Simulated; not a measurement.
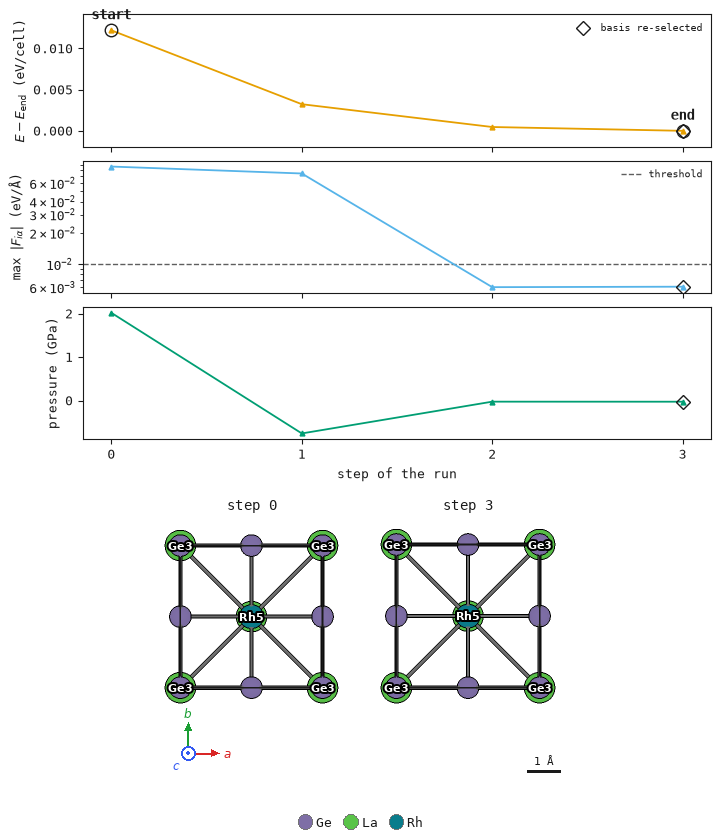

First and last geometry of a relaxation of solid LaGe$_{3}$Rh (built on the LaGe3Rh-type type), with the history of the run. The picture is a ball-and-stick view of the conventional cell (2 times the calculation's cell), seen along the c axis. Lengths and directions refer to the drawn axes.

The calculation used DFT PBE, scalar-relativistic, plane waves, PAW. Settings: plane-wave cutoff 420 eV; k-point mesh 10 × 10 × 10; occupations gaussian; smearing width 0.05 eV; no spin polarisation; cell and atoms relaxed; force threshold 0.01 eV/Å; at most 60 steps.

Q: Read the history and describe the run.

A: It converged. The atom that moves furthest relative to the cell is the La atom (0.008 Å along +c). By element the largest moves are La 0.008 Å, Ge 0.005 Å, Rh 0.001 Å. Cell: a = b 4.432 → 4.465 Å (+0.7 %), c 10.101 → 10.150 Å (+0.5 %). Volume +2.0 %. Some distances before and after: Ge–La 3.260 → 3.289 Å, Ge–La 3.232 → 3.257 Å, La–Rh 3.432 → 3.456 Å, Ge–Ge 2.734 → 2.754 Å. The space group stays I4mm (No. 107). Over 2 accepted moves (3 points after the start) the energy falls by 12.2 meV per cell of the calculation. The largest force component goes from 0.087 to 0.0061 eV/Å. Pressure: 2.02 GPa at the start and −0.03 GPa at the end. The SCF was repeated once at an unchanged geometry on a basis and grid sized afresh for the cell, which shifted the energy by 0.5 meV per cell of the calculation at most. Cost: 110 s on 4 threads of Arm Neoverse N1, with other jobs on the host, peak memory 0.69 GiB.

```json
{"step": "0", "E − E(0), meV/atom": "0.00", "largest force component, eV/Å": "0.0867", "pressure, GPa": "2.02", "volume, Å³/atom": "19.843", "note": ""}
{"step": "1", "E − E(0), meV/atom": "-1.79", "largest force component, eV/Å": "0.0744", "pressure, GPa": "-0.76", "volume, Å³/atom": "20.389", "note": ""}
{"step": "2", "E − E(0), meV/atom": "-2.35", "largest force component, eV/Å": "0.0060", "pressure, GPa": "-0.03", "volume, Å³/atom": "20.233", "note": ""}
{"step": "3", "E − E(0), meV/atom": "-2.44", "largest force component, eV/Å": "0.0061", "pressure, GPa": "-0.03", "volume, Å³/atom": "20.233", "note": "same geometry, new basis"}
```
